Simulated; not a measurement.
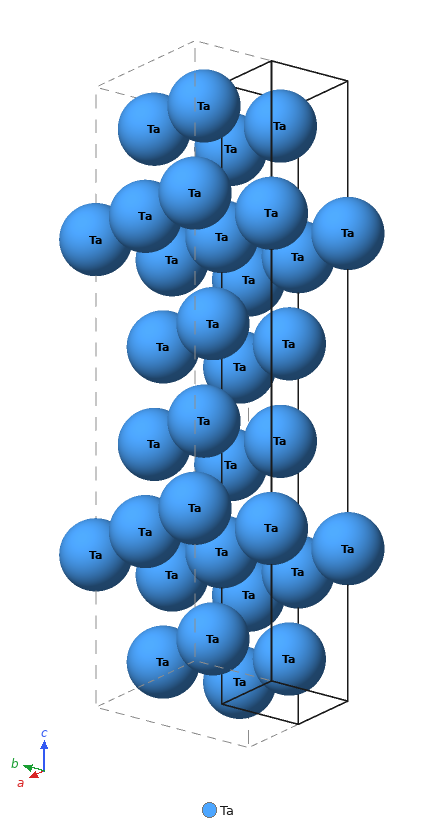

An orthographic spheres-only view of the structure, from a general direction. The picture spans 2×2×1 cells, one conventional unit cell being drawn with solid lines.

Ta, space group P-3m1 (No. 164), a = 2.98 Å, b = 2.98 Å, c = 14.87 Å, α = 90.00°, β = 90.00°, γ = 120.00°.

Computational set-up: unnamed code, DFT PBEsol, scalar-relativistic, plane waves, PAW, E_cut = 420 eV, k-points about 0.14 Å⁻¹ apart, Gaussian smearing of 0.15 eV, no spin polarisation.

> What is the band gap, if any?

No gap: in this calculation bands cross the Fermi level.

> What is the pressure at this volume?

The computed pressure is -8.3 GPa (stretched: it would shrink).

The cell started as a structure as deposited in the Crystallography Open Database. The crystal was then opened or pressed together across a cut. The program was used for an electronic-structure calculation on it.

At this level of theory the run's own cell isn't at rest (stretched, at -8 GPa), so its distances can differ from those at equilibrium, the more so the softer the solid.

Time and hardware: the PBEsol single point behind this (6 atoms in its input) took 8.2 s (wall time) on 2 threads of Intel Xeon 6975P-C (Granite Rapids), with a peak memory of 0.78 GiB. The host was shared with other jobs. The program was a development build.
